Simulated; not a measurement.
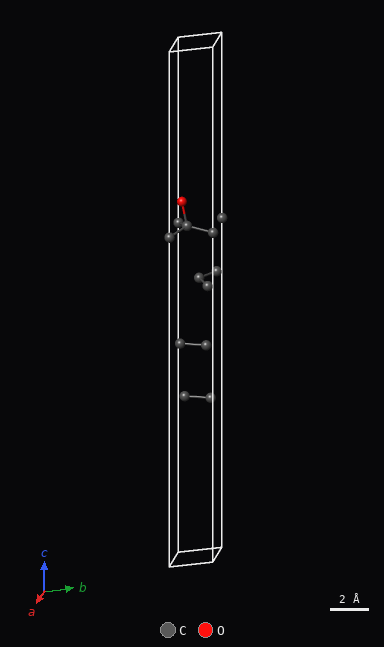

The figure gives a ball-and-stick picture of the atoms, viewed from a general direction. The outline marks the simulation cell.

Characterise what is shown.

The solid is C8O. Cell content 8 C, 1 O; Z = 1. The O atoms are each bonded to one C at about 1.4 Å. By contacts within bonding range, the coordination numbers are C 3 to 4 (mean 3.1). The contacts within bonding distance build C and C2O layers parallel to (001).

The cell started as a structure based on an entry of the Materials Project, from which, or from its relaxed cell, a slab was cut and an adsorbate added. The atoms were relaxed in a fixed cell with DFT PBE+D3(BJ), scalar-relativistic, plane waves, PAW, but for four held in place.

Time and hardware: the PBE+D3(BJ) relaxation behind this (9 atoms in its input) needed 3.9 min on 2 threads of Intel Xeon Platinum 8259CL (Skylake/Cascade Lake), with a peak memory of 0.54 GiB. The host was shared with other jobs. The program was a development build.
